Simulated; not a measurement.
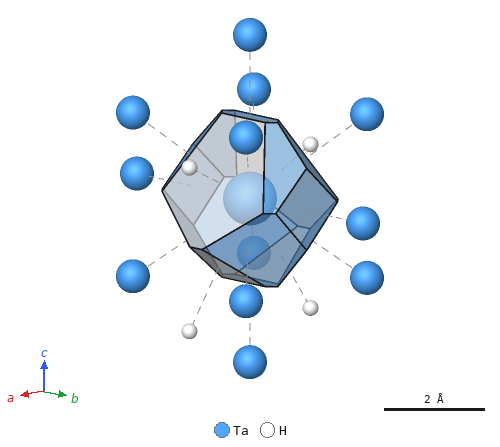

Voronoi cell (the region closer to this atom than to any other), computed from the atomic positions without radii. Central atom: Ta (2g) in Ta2H; faces take the colour of the neighbour behind them. Source: the end point of a relaxation at a target pressure of 5 GPa with DFT PBEsol, scalar-relativistic, plane waves, PAW.

Ta2H, space group P-4m2 (No. 115), a = 3.326 Å, b = 3.326 Å, c = 3.359 Å, α = 90.00°, β = 90.00°, γ = 90.00°

| site | Wyckoff | x | y | z |
| --- | --- | --- | --- | --- |
| Ta | 2g | 0.5000 | 0.0000 | 0.7400 |
| H | 1a | 0.0000 | 0.0000 | 0.0000 |

### What is the volume of this Voronoi cell?

13.8 Å³, against a mean of 12.4 Å³ per atom in this structure.

### Tabulate the neighbours by distance and solid angle.

| neighbour | faces | distance (Å) | solid angle (% of sphere) |
| --- | --- | --- | --- |
| H | 2 | 1.88 | 41.9 |
| Ta | 4 | 2.85 | 29.3 |
| Ta | 4 | 2.93 | 11.1 |
| H | 2 | 2.99 | 7.8 |
| Ta | 2 | 3.33 | 7.3 |
| Ta | 2 | 3.36 | 2.7 |

The run behind this (3 atoms in its input) took 34 s of wall time on one thread (processor not recorded). The program was a development build.
